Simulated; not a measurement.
**Geometry relaxation, with input and output: CaMg2Bi2 (part 1 of 2)**

System: CaMg2Bi2 (P-3m1, 5 atoms in the cell).
Method: DFT PBEsol, scalar-relativistic, plane waves, PAW, no spin polarisation.

The structure derives from an entry of the Crystallography Open Database. Figures and captions count atoms from 1; the log counts them from 0 in places.

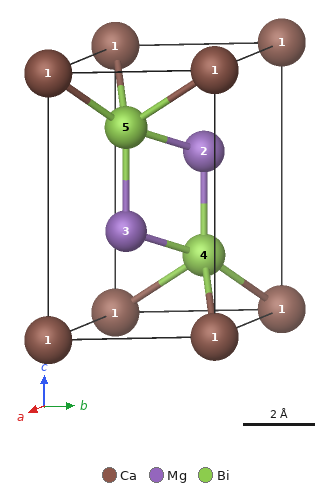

**Figure 1.** The starting structure (ball-and-stick view of the cell of the calculation, seen slightly off an axis; atoms are numbered from 1 in the order of the input). Near neighbours in the crystal (not all of them lie inside the picture): Ca has 6 Bi at 3.29 Å; Mg has 4 Bi at 2.90 to 2.97 Å; Bi has 3 Ca at 3.29 Å and 4 Mg at 2.90 to 2.97 Å.

## Results in brief

| quantity | value |
| --- | --- |
| outcome | converged |
| space group (tolerance 0.01 Å) | P-3m1 (164) |
| electrons treated | 60 |
| free energy | −30104.7123 eV |
| Fermi energy | 7.979 eV |
| gap on the k-point mesh | 0.52 eV |
| pressure | 0.00 GPa |
| final volume | 147.51 Å³ |
| largest force (length of the vector) at the end | 0.002 eV/Å |
| final cell | a = 4.734 Å, b = 4.734 Å, c = 7.600 Å, α = 90.00°, β = 90.00°, γ = 120.00° |
| hardware | 4 threads of Arm Neoverse V2, 24 GiB of memory available, shared host |
| wall time | 40 s (CPU time 2.6 min) |
| peak memory | 0.72 GiB |

## Notes

Spin–orbit coupling is left out, which matters for Bi.

## Input file
```yaml
crystal:
  lattice:
    - [4.7236010404, 0.0, 0.0]
    - [-2.3618005202, 4.0907584983, 0.0]
    - [0.0, 0.0, 7.6512]
  atoms:
    - { symbol: Ca, position: [0.0, 0.0, 0.0] }
    - { symbol: Mg, position: [0.3333333333, 0.6666666667, 0.6301] }
    - { symbol: Mg, position: [0.6666666667, 0.3333333333, 0.3699] }
    - { symbol: Bi, position: [0.3333333333, 0.6666666667, 0.2413] }
    - { symbol: Bi, position: [0.6666666667, 0.3333333333, 0.7587] }
basis:
  ecutwfc: 420
kpoints:
  mp_grid: { grid: [12, 12, 6] }
hamiltonian:
  xc: pbesol
scf:
  occupations: { method: gaussian, width: 0.02 }
output:
  forces: true
  stress: true
  eigenvalues: true
  write_density: true
  write_potential: true
  elf: true
  volumetric_format: npy
relax:
  adjacent_minimum: "off"
  f_tol: 0.005
  max_steps: 80
  cell: { stress_tol: 0.05 }
```

Launch command:
```bash
dft run input.yaml --threads 4 --pin off --max-ram 9216MiB --backend cpu --events-out ev --progress --plain --runs-dir out
```

## Output
```
Engine: dft, aarch64-unknown-linux-gnu
Pseudopotentials: kind: paw
Pseudopotential: Ca, paw, valence charge 10, recommended cutoff 420 eV (normal), Ca.paw
Pseudopotential: Mg, paw, valence charge 10, recommended cutoff 420 eV (normal), Mg.paw
Pseudopotential: Bi, paw, valence charge 15, recommended cutoff 420 eV (normal), Bi.paw
Functional definition: PBEsol
  exchange = pbesol_x
  correlation = pbesol_c
Crystal: 5 atoms, lattice volume = 147.845 Å³
Basis set: ecut = 420 eV, 2875 PW (Γ), exchange–correlation on 64×64×108 points (8 copies of the dense FFT grid, shifted against one another)
Bands: 36, of which v1, the nominal top of the filled ones, is band 30 counted from 1 (29 counted from 0)
Symmetry: 12 space group operations
Space group: P-3m1 (ITA 164), of the structure as read, at distance tolerance 5.3e-5 Å
k-points: 100 of 864
Non-local potential: Ca, projectors of the file, l = 0: 3, l = 1: 2, l = 2: 2
Non-local potential: Mg, projectors of the file, l = 0: 3, l = 1: 2, l = 2: 1
Non-local potential: Bi, projectors of the file, l = 0: 2, l = 1: 2, l = 2: 2, l = 3: 2
PAW form: soft (Blöchl's): semilocal exchange-correlation on the pseudo side does not see the compensation charge
PAW frozen core: Ca, regenerated for the run's functional, and the local potential with it (the file was generated under x = pbe(κ = 0.804, μ = 0.2195149727645171), c = pbe(β = 0.06672455060314922))
PAW frozen core: Mg, regenerated for the run's functional, and the local potential with it (the file was generated under x = pbe(κ = 0.804, μ = 0.2195149727645171), c = pbe(β = 0.06672455060314922))
PAW frozen core: Bi, regenerated for the run's functional, and the local potential with it (the file was generated under x = pbe(κ = 0.804, μ = 0.2195149727645171), c = pbe(β = 0.06672455060314922))
PAW one-centre angular grid: Ca, 110 points (default); XC on 64 Gauss nodes
PAW one-centre angular grid: Mg, 110 points (default); XC on 64 Gauss nodes
PAW one-centre angular grid: Bi, 590 points (default); XC on 64 Gauss nodes
Initial density: superposition of atomic densities (neutral atoms: chi_scale 0, normalization atom), corrected by the library's trained network
Initial wavefunctions: pseudopotential atomic-orbital guess
Functional: x = pbesol(κ = 0.804, μ = 0.12345679012345678), c = pbesol(β = 0.046)
SCF iter   1: F=—  HF=-30104.710385 eV  |F-HF|=—  |Δ(HF+E_count)|=         —  Δρ=2.80e-3  dr2=1.76e-2  ethr=1.77e-3  ⟨swp⟩=10.1  Hψ=19516  notcnv=0
preconditioner: auto → Resta (q_TF=auto, 2.348 Å⁻¹)  ε∞=4.2  [insulator: Δε(μ)=0.507 eV  Ē_g=6.840 eV  σ=0.020 eV  W_gap=1.00  n_scr=34 (ndim 8)  ℏωp=12.2 eV  f_vac=0.023  D(μ)=0.00/eV (n_scr^D=0)  ε∞_Penn≈4.2]
SCF iter   2: F=—  HF=-30104.707937 eV  |F-HF|=—  |Δ(HF+E_count)|=   2.45e-3  Δρ=1.55e-3  dr2=7.00e-3  ethr=2.94e-5  ⟨swp⟩=3.0  Hψ=6817  notcnv=0  defer=164
SCF iter   3: F=—  HF=-30104.706917 eV  |F-HF|=—  |Δ(HF+E_count)|=   1.02e-3  Δρ=4.40e-4  dr2=1.10e-3  ethr=1.17e-5  ⟨swp⟩=2.0  Hψ=4732  notcnv=0  defer=164
SCF iter   4: F=—  HF=-30104.706806 eV  |F-HF|=—  |Δ(HF+E_count)|=   1.11e-4  Δρ=1.65e-4  dr2=8.83e-5  ethr=1.83e-6  ⟨swp⟩=2.1  Hψ=4625  notcnv=0  defer=164
SCF iter   5: F=—  HF=-30104.706815 eV  |F-HF|=—  |Δ(HF+E_count)|=   9.79e-6  Δρ=4.37e-5  dr2=5.69e-6  ethr=1.47e-7  ⟨swp⟩=2.0  Hψ=4160  notcnv=0  defer=164
SCF iter   6: F=—  HF=-30104.706818 eV  |F-HF|=—  |Δ(HF+E_count)|=   3.10e-6  Δρ=1.32e-5  dr2=4.12e-7  ethr=9.49e-9  ⟨swp⟩=2.0  Hψ=5112  notcnv=0  defer=164
SCF iter   7: F=-30104.706819 eV  HF=-30104.706819 eV  |F-HF|=2.39e-9  |Δ(HF+E_count)|=   2.55e-7  Δρ=4.01e-6  dr2=4.51e-8  ethr=1.67e-10  ⟨swp⟩=15.0  Hψ=29764  notcnv=0
SCF 1 converged in 7 iterations: F = -30104.706819 eV  dr2 = 4.51e-8
  greatest PAW one-centre occupation: 1.000 electrons in one spin orbital (limit 2), on the Mg atom at site 2 (counted from 0), in its partial waves of l = 0
relax step   1: F+E_penalty+E_count = -30104.70681874 eV  Δ(F+E_penalty+E_count) = +0.000e0 eV  max|allowed force component| = 1.374e-1 eV/Å  Δτ_max = 0.0000 Å  P = +0.062 GPa  Ω = 147.845 Å³  (7 SCF iters, dr2 threshold 1.00e-7 eV, accepted)
Crystal: 5 atoms, lattice volume = 147.628 Å³
Basis set: ecut = 420 eV, 2863 PW (Γ), exchange–correlation on 64×64×108 points (8 copies of the dense FFT grid, shifted against one another)
Initial density: handed on by an earlier stage of this run
Initial wavefunctions: those handed on with the density
iter 1 solved again at ethr=8.45e-6 eV; its pass at ethr=3.10e-3 eV (dr2=5.07e-3 eV) is discarded
SCF iter   1: F=—  HF=-30104.713024 eV  |F-HF|=—  |Δ(HF+E_count)|=         —  Δρ=1.85e-3  dr2=5.26e-3  ethr=8.45e-6  ⟨swp⟩=2.7  Hψ=20841  notcnv=0
preconditioner: auto → Resta (q_TF=auto, 2.348 Å⁻¹)  ε∞=4.2  [insulator: Δε(μ)=0.514 eV  Ē_g=6.829 eV  σ=0.020 eV  W_gap=1.00  n_scr=34 (ndim 8)  ℏωp=12.2 eV  f_vac=0.020  D(μ)=0.00/eV (n_scr^D=0)  ε∞_Penn≈4.2]
SCF iter   2: F=—  HF=-30104.711414 eV  |F-HF|=—  |Δ(HF+E_count)|=   1.61e-3  Δρ=8.28e-4  dr2=9.16e-4  ethr=8.45e-6  ⟨swp⟩=2.0  Hψ=6001  notcnv=0
SCF iter   3: F=—  HF=-30104.711118 eV  |F-HF|=—  |Δ(HF+E_count)|=   2.97e-4  Δρ=1.67e-4  dr2=3.06e-5  ethr=1.53e-6  ⟨swp⟩=2.0  Hψ=5452  notcnv=0
SCF iter   4: F=—  HF=-30104.711112 eV  |F-HF|=—  |Δ(HF+E_count)|=   5.89e-6  Δρ=3.72e-5  dr2=3.08e-6  ethr=5.09e-8  ⟨swp⟩=2.1  Hψ=5328  notcnv=0
SCF iter   5: F=-30104.711112 eV  HF=-30104.711112 eV  |F-HF|=1.58e-8  |Δ(HF+E_count)|=   1.16e-7  Δρ=9.45e-6  dr2=3.21e-7  ethr=8.33e-10  ⟨swp⟩=13.0  Hψ=34192  notcnv=0
SCF 2 converged in 5 iterations: F = -30104.711112 eV  dr2 = 3.21e-7
  Residual-converged pass: ⟨swp⟩=1.0  Hψ=4003  notcnv=0  max |occ|·‖R‖ = 7.0e-9 eV (tolerance 1.0e-8 eV)  dr2=3.21e-7  dr2_onsite=1.65e-8  max |Δocc| = 4.4e-85
relax step   2: F+E_penalty+E_count = -30104.71111176 eV  Δ(F+E_penalty+E_count) = -4.293e-3 eV  max|allowed force component| = 7.957e-2 eV/Å  Δτ_max = 0.0453 Å  P = -0.086 GPa  Ω = 147.628 Å³  energy of the carried Pulay correction = +1.552e-5 eV  (5 SCF iters, dr2 threshold 5.00e-7 eV, accepted)
Crystal: 5 atoms, lattice volume = 147.560 Å³
iter 1 solved again at ethr=6.06e-7 eV; its pass at ethr=3.10e-3 eV (dr2=3.64e-4 eV) is discarded
SCF iter   1: F=—  HF=-30104.712445 eV  |F-HF|=—  |Δ(HF+E_count)|=         —  Δρ=5.17e-4  dr2=3.89e-4  ethr=6.06e-7  ⟨swp⟩=3.2  Hψ=17747  notcnv=0
preconditioner: auto → Resta (q_TF=auto, 2.348 Å⁻¹)  ε∞=4.2  [insulator: Δε(μ)=0.522 eV  Ē_g=6.853 eV  σ=0.020 eV  W_gap=1.00  n_scr=34 (ndim 8)  ℏωp=12.2 eV  f_vac=0.019  D(μ)=0.00/eV (n_scr^D=0)  ε∞_Penn≈4.2]
SCF iter   2: F=—  HF=-30104.712316 eV  |F-HF|=—  |Δ(HF+E_count)|=   1.29e-4  Δρ=2.39e-4  dr2=7.62e-5  ethr=6.06e-7  ⟨swp⟩=2.0  Hψ=5345  notcnv=0
SCF iter   3: F=—  HF=-30104.712291 eV  |F-HF|=—  |Δ(HF+E_count)|=   2.48e-5  Δρ=4.39e-5  dr2=2.55e-6  ethr=1.27e-7  ⟨swp⟩=2.0  Hψ=5397  notcnv=0
SCF iter   4: F=-30104.712291 eV  HF=-30104.712291 eV  |F-HF|=6.42e-8  |Δ(HF+E_count)|=   2.10e-7  Δρ=1.11e-5  dr2=3.02e-7  ethr=6.60e-10  ⟨swp⟩=12.3  Hψ=31523  notcnv=0
SCF 3 converged in 4 iterations: F = -30104.712291 eV  dr2 = 3.02e-7
relax step   3: F+E_penalty+E_count = -30104.71229070 eV  Δ(F+E_penalty+E_count) = -1.179e-3 eV  max|allowed force component| = 8.371e-3 eV/Å  Δτ_max = 0.0130 Å  P = -0.015 GPa  Ω = 147.560 Å³  energy of the carried Pulay correction = +2.043e-5 eV  (4 SCF iters, dr2 threshold 3.96e-7 eV, accepted)
Crystal: 5 atoms, lattice volume = 147.508 Å³
iter 1 solved again at ethr=9.84e-9 eV; its pass at ethr=3.10e-3 eV (dr2=5.90e-6 eV) is discarded
SCF iter   1: F=—  HF=-30104.712335 eV  |F-HF|=—  |Δ(HF+E_count)|=         —  Δρ=5.65e-5  dr2=7.39e-6  ethr=9.84e-9  ⟨swp⟩=3.0  Hψ=19000  notcnv=0
preconditioner: auto → Resta (q_TF=auto, 2.348 Å⁻¹)  ε∞=4.2  [insulator: Δε(μ)=0.519 eV  Ē_g=6.851 eV  σ=0.020 eV  W_gap=1.00  n_scr=34 (ndim 8)  ℏωp=12.2 eV  f_vac=0.019  D(μ)=0.00/eV (n_scr^D=0)  ε∞_Penn≈4.2]
SCF iter   2: F=—  HF=-30104.712322 eV  |F-HF|=—  |Δ(HF+E_count)|=   1.35e-5  Δρ=3.00e-5  dr2=1.84e-6  ethr=9.84e-9  ⟨swp⟩=2.0  Hψ=4102  notcnv=0
SCF iter   3: F=—  HF=-30104.712321 eV  |F-HF|=—  |Δ(HF+E_count)|=   5.15e-7  Δρ=5.92e-6  dr2=1.13e-7  ethr=3.07e-9  ⟨swp⟩=2.0  Hψ=6379  notcnv=0
SCF iter   4: F=—  HF=-30104.712321 eV  |F-HF|=—  |Δ(HF+E_count)|=   7.60e-9  Δρ=1.81e-6  dr2=1.34e-8  ethr=1.88e-10  ⟨swp⟩=2.0  Hψ=5810  notcnv=0
SCF iter   5: F=-30104.712321 eV  HF=-30104.712321 eV  |F-HF|=4.04e-10  |Δ(HF+E_count)|=   2.66e-9  Δρ=5.22e-7  dr2=8.81e-10  ethr=1.09e-11  ⟨swp⟩=8.0  Hψ=21095  notcnv=0
SCF 4 converged in 5 iterations: F = -30104.712321 eV  dr2 = 8.81e-10
relax step   4: F+E_penalty+E_count = -30104.71232115 eV  Δ(F+E_penalty+E_count) = -3.045e-5 eV  max|allowed force component| = 1.686e-3 eV/Å  Δτ_max = 0.0013 Å  P = -0.000 GPa  Ω = 147.508 Å³  energy of the carried Pulay correction = +2.414e-5 eV  (5 SCF iters, dr2 threshold 6.55e-9 eV, accepted)
Initial wavefunctions: pseudopotential atomic-orbital guess (no wavefunctions were taken with the density)
iter 1 solved again at ethr=6.32e-7 eV; its pass at ethr=3.10e-3 eV (dr2=3.79e-4 eV) is discarded
SCF iter   1: F=—  HF=-30104.712279 eV  |F-HF|=—  |Δ(HF+E_count)|=         —  Δρ=3.14e-5  dr2=3.98e-8  ethr=6.32e-7  ⟨swp⟩=3.0  Hψ=28385  notcnv=0
eigensolver tolerance schedule: the retry pair's looser diagonalisation over-reported the residual by 9527.76 of it (diagonalisation noise at an unbounded share of the residual, at the tolerance the schedule requests for it); recorded, not acted on — ethr = c·dr2/N_el stays at c = 1.0e-1
preconditioner: auto → Resta (q_TF=auto, 2.348 Å⁻¹)  ε∞=4.2  [insulator: Δε(μ)=0.518 eV  Ē_g=6.851 eV  σ=0.020 eV  W_gap=1.00  n_scr=34 (ndim 8)  ℏωp=12.2 eV  f_vac=0.019  D(μ)=0.00/eV (n_scr^D=0)  ε∞_Penn≈4.2]
SCF iter   2: F=—  HF=-30104.712296 eV  |F-HF|=—  |Δ(HF+E_count)|=   1.69e-5  Δρ=1.59e-5  dr2=1.04e-8  ethr=6.63e-11  ⟨swp⟩=3.8  Hψ=9770  notcnv=0
SCF iter   3: F=—  HF=-30104.712297 eV  |F-HF|=—  |Δ(HF+E_count)|=   1.25e-6  Δρ=4.82e-6  dr2=1.03e-9  ethr=1.74e-11  ⟨swp⟩=2.4  Hψ=5423  notcnv=0
SCF iter   4: F=—  HF=-30104.712298 eV  |F-HF|=—  |Δ(HF+E_count)|=   1.27e-7  Δρ=2.38e-7  dr2=9.09e-11  ethr=1.72e-12  ⟨swp⟩=1.9  Hψ=3859  notcnv=0
SCF iter   5: F=-30104.712298 eV  HF=-30104.712298 eV  |F-HF|=0.00e0  |Δ(HF+E_count)|=  1.09e-11  Δρ=6.18e-8  dr2=7.95e-12  ethr=1.00e-12  ⟨swp⟩=7.1  Hψ=18095  notcnv=0
SCF 5 converged in 5 iterations: F = -30104.712298 eV  dr2 = 7.95e-12
relax step   5: F+E_penalty+E_count = -30104.71229761 eV  Δ(F+E_penalty+E_count) = +2.354e-5 eV  max|allowed force component| = 1.679e-3 eV/Å  Δτ_max = 0.0000 Å  P = -0.000 GPa  Ω = 147.508 Å³  stress off target by 5.79e-3 GPa  SCF on the basis re-selected at this cell (its energy is not comparable with the rows above)  (5 SCF iters)
```

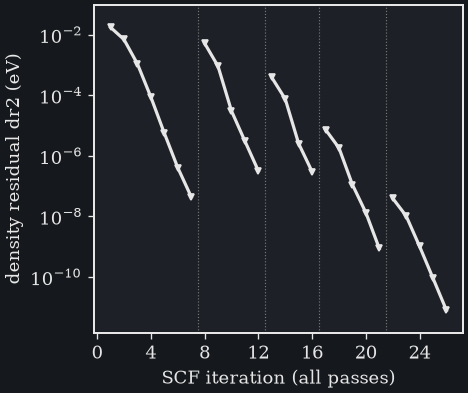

**Figure 2.** Convergence of the self-consistent field: density residual dr2 against the SCF iteration. The dotted lines part the SCF passes of the relaxation: geometry steps, rejected trials and re-solves on a re-selected basis. The 5 passes take 4 to 7 iterations each, 26 in all.

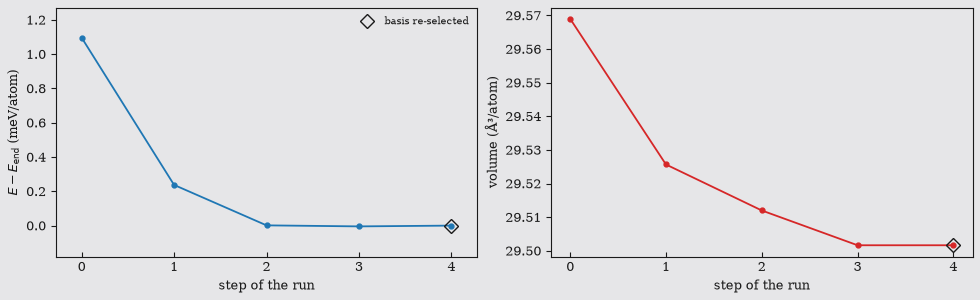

**Figure 3.** Progress of the relaxation, step by step (the first geometry is step 0 here and step 1 in the log).
